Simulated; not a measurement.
Input file:

```
crystal:
  lattice:
    - [5.196, 0.0, 0.0]
    - [-2.598, 4.4998679981, 0.0]
    - [0.0, 0.0, 2.911]
  atoms:
    - { symbol: Ta, position: [0.0, 0.0, 0.0] }
    - { symbol: Ta, position: [0.6666666667, 0.3333333333, 0.5] }
    - { symbol: Ta, position: [0.3333333333, 0.6666666667, 0.5] }
    - { symbol: "N", position: [0.0, 0.39285, 0.0] }
    - { symbol: "N", position: [0.60715, 0.60715, 0.0] }
    - { symbol: "N", position: [0.39285, 0.0, 0.0] }
hamiltonian:
  xc: pbe
  pseudopotentials: { kind: paw }
kpoints:
  mp_grid: { grid: [6, 6, 9] }
scf:
  occupations: { method: fermi_dirac, width: 0.05 }
output:
  forces: true
  stress: true
  eigenvalues: true
  write_density: true
  write_potential: true
  elf: true
  volumetric_format: npy
relax:
  f_tol: 0.01
  max_steps: 40
  cell: { stress_tol: 0.05, p_target: 10.0 }
```

Launched as:

```sh
dft run input.yaml --threads 2 --pin off --max-ram 5632MiB --backend cpu --events-out ev --progress --plain --runs-dir out
```

Below, planes, directions and counts refer to the conventional cell (a = 5.17 Å, b = 5.17 Å, c = 2.90 Å, α = 90.00°, β = 90.00°, γ = 120.00°).

The fields are those of the relaxed geometry.

Space group P-62m; computed pressure about 10 GPa in this cell.

Computed with an electronic-structure code, Kohn-Sham DFT of a periodic cell, PBE, built-in PAW.

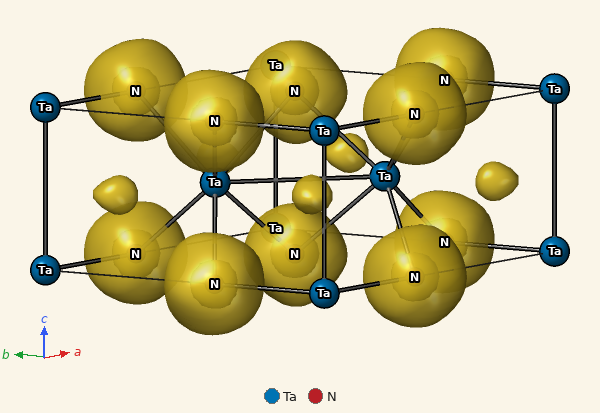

TaN. Isosurface of the ELF at 0.65 (yellow), seen at an oblique angle. Only the valence region is drawn (cores and ρ < 0.01 e/Å³ removed). Sticks mark near contacts.

### Describe the localisation domains.

At this value the surface marks out three regions wrapped around N (the valence shell of each) and three pockets between the atoms, centred on no nucleus (multi-centre or interstitial), counted in one cell of 6 atoms. Any copies at cell faces, edges or corners count once.

Values along the shortest contacts:
Ta–N (2.04 Å): the ELF peaks at about 0.85 in the valence shell of N, 0.6 Å from its nucleus, and is about 0.30 at the midpoint. Ta–Ta (2.90 Å): the ELF is about 0.45 at the midpoint.

### Does the calculation give a band gap?

It has no gap at the Fermi level in this calculation; for some compounds with open d or f shells that is a failure of the functional, or of the magnetic order tried, and not a property.

Run time: the PBE cell relaxation behind this (6 atoms in its input) took 25 s of wall time on 2 threads of Arm Neoverse V1, with a peak memory of 0.32 GiB. The host was shared, and the program was a development build.
